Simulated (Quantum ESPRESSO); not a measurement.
**A series of single points on Cr**

System: Cr (Cmcm, 2 atoms in the cell).
Method: Kohn-Sham DFT of a periodic cell, LDA, GBRV 1.5 LDA, spin-polarised (Quantum ESPRESSO 7.5).

The 7 runs differ only in the geometry, by an even scaling of the cell at fixed fractional positions. The structure derives from a Materials Project entry.

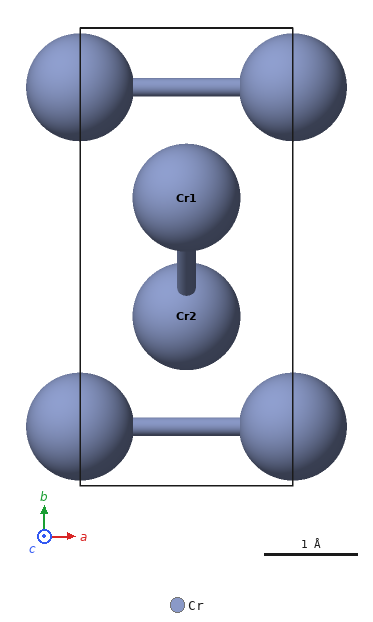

Figure 1. The structure of run 4 (ball-and-stick view of the cell 2 times as large as that of the calculation, set on its symmetry axes, along the c axis; atoms are numbered from 1 in the order of the input). An atom can appear more than once, as a periodic image.

### Input of run 4
```
&CONTROL
  calculation = 'scf'
  prefix = 'pwscf'
  outdir = './tmp'
  pseudo_dir = './pseudo'
  tprnfor = .true.
  tstress = .true.
  disk_io = 'nowf'
/
&SYSTEM
  ibrav = 0
  nat = 2
  ntyp = 1
  ecutwfc = 45
  ecutrho = 360
  nbnd = 24
  occupations = 'smearing'
  smearing = 'fd'
  degauss = 0.00367493
  nspin = 2
  starting_magnetization(1) = 0.2143
/
&ELECTRONS
  conv_thr = 4d-10
  electron_maxstep = 120
  mixing_beta = 0.3
/
ATOMIC_SPECIES
Cr    51.9961 cr_lda_v1.5.uspp.F.UPF
CELL_PARAMETERS angstrom
   1.1470505050   -2.4670251200    0.0000000000
   1.1470505050    2.4670251200    0.0000000000
   0.0000000000    0.0000000000    4.0643107400
ATOMIC_POSITIONS crystal
Cr     0.8705325800    0.1294674200    0.7500000000
Cr     0.1294674200    0.8705325800    0.2500000000
K_POINTS automatic
13 13 7 0 0 0
```

Command:
```bash
OMP_NUM_THREADS=1 mpirun -n 2 pw.x -nk 2 -in pw.in > pw.out
```

Run 2 differs from it as follows:
```diff
-   1.1470505050   -2.4670251200    0.0000000000
-   1.1470505050    2.4670251200    0.0000000000
-   0.0000000000    0.0000000000    4.0643107400
+   1.1315479221   -2.4336828554    0.0000000000
+   1.1315479221    2.4336828554    0.0000000000
+   0.0000000000    0.0000000000    4.0093808883
```

### Results, with one run withheld

```csv
run,volume per atom (Å³),"free energy per atom, from the lowest run given (meV)",pressure (GPa)
1,10.811,5.97,8.19
2,11.041,?,?
3,11.271,0.00,−3.76
4,11.501,8.98,−8.85
5,11.731,24.88,−13.40
6,11.961,47.01,−17.46
7,12.191,74.67,−21.16
```

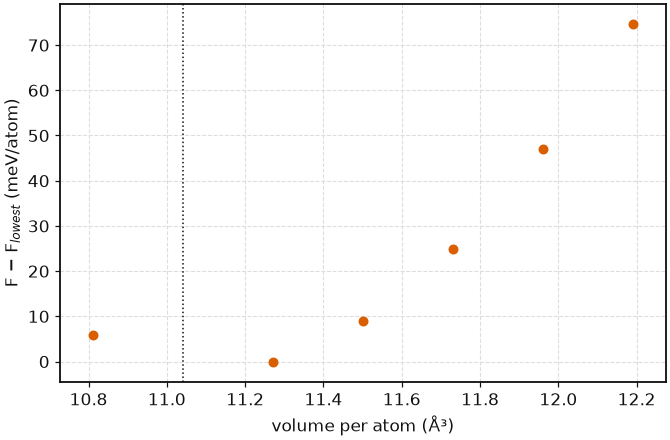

Figure 2. Free energy per atom of the runs given; the dotted line marks run 2.

Estimate the energy of run 2 from the others.

A cubic polynomial in V^(−2/3) (the Birch–Murnaghan form), fitted to the 6 runs given, misses them by at most 0.01 meV per atom. With x = V^(−2/3) − 0.19557 Å⁻², it reads F = 12.584 − 5547.4 x + 5.3401e+05 x² + 3.0889e+05 x³ (meV per atom). At run 2 it gives −1.31 meV per atom, and the run itself gives −1.30. The slope of the fit gives a pressure −dF/dV of 1.97 GPa there, and the run prints 1.88 GPa. The two needn't agree exactly: the fit is approximate, and the printed stress carries an error of its own. The fit has its minimum at 11.119 Å³ per atom, where V d²F/dV² gives 278 GPa. Cell shape and fractional positions are held, so this is the stiffness under even scaling; the relaxed bulk modulus wasn't computed.

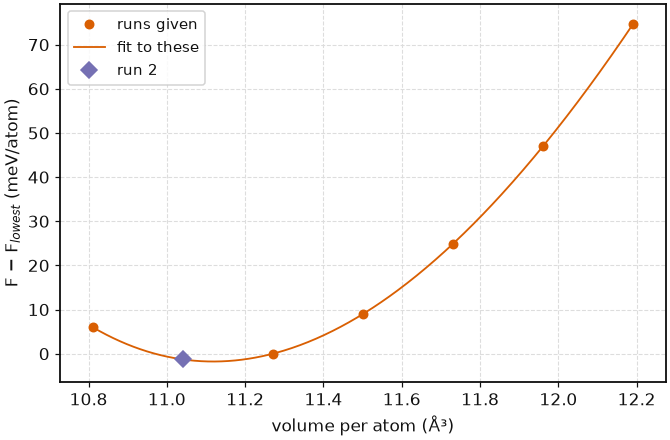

Figure 3. The fit and the withheld run.

### Some lines of the output (run 2)
```
[...]
     total energy              =    -350.93415500 Ry
     total energy              =    -350.92778622 Ry
     total energy              =    -350.93096515 Ry
     total energy              =    -350.93151880 Ry
     total energy              =    -350.93148127 Ry
     total energy              =    -350.93152498 Ry
     total energy              =    -350.93152762 Ry
     total energy              =    -350.93152761 Ry
     total energy              =    -350.93152764 Ry
     the Fermi energy is    20.1420 ev
!    total energy              =    -350.93152764 Ry
     The total energy is F=E-TS. E is the sum of the following terms:
     Computing stress (Cartesian axis) and pressure
          total   stress  (Ry/bohr**3)                   (kbar)     P=       18.76
```

Notes on the run: negative rho.

Timing: 7 timed runs behind this (LDA single point; inputs of 2 atoms) needed 87 s to 2.1 min of wall time each (median 1.7 min), on 2 MPI ranks of Arm Neoverse V1. The hosts were shared with other jobs, which can slow a run.
